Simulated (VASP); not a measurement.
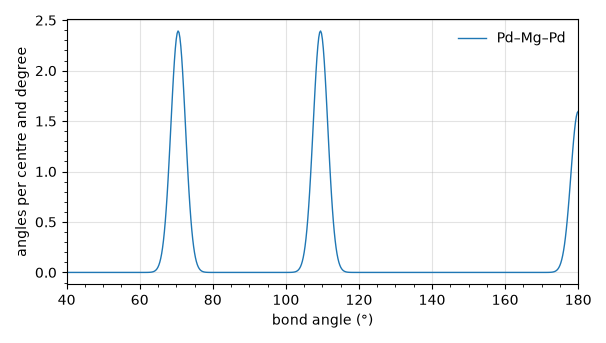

Bond-angle distributions computed from the structure of MgPd; each angle is a Gaussian of σ = 2.0°. Bonds counted: Mg–Pd up to 3.07 Å. Basis of the simulation: an entry of the Crystallography Open Database, as set up for an electronic-structure calculation.

Where do the angles cluster?

Pd–Mg–Pd: 71° (12 per centre); 109° (12 per centre); 180° (4 per centre)

What coordination geometry do the angles point to, counting the bonds named above alone?

Mg has 8 Pd neighbours in a cubic arrangement.

The structure has space group Pm-3m (No. 221); other forms of this composition would give other results.

The PBE single point behind this (2 atoms in its input) needed 6.3 s on one MPI rank of Intel Xeon Platinum 8559C (Emerald Rapids). The host was shared with other jobs, which can slow a run.
